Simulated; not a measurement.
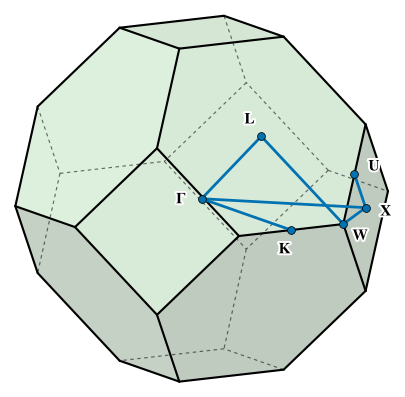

For LuCl₃, the input geometry of an electronic-structure calculation (not necessarily at equilibrium); the starting structure was generated, so it need not be a known form of this composition: the figure shows the first Brillouin zone with its special points and a band path. The drawing is computed from the coordinates (standard cell, symmetry found to 0.002 Å).

Labels and path follow the convention of Hinuma et al. (2017), as computed by seekpath.

Question: What lattice type do the shape and the labels point to?

Answer: A face-centred cubic lattice (cF; extended symbol cF2). The zone is a truncated octahedron in its combinatorial type: 14 faces (6 with 4 edges, 8 with 6 edges), 36 edges, 24 vertices.

Question: In which order does the conventional band path visit the special points?

Answer: Γ–X–U | K–Γ–L–W–X

Timing: the PBE single point behind this (4 atoms in its input) took 34 s (wall time) on one thread of Arm Neoverse V1, with a peak memory of 0.4 GiB. The host was shared, and the program was a development build.
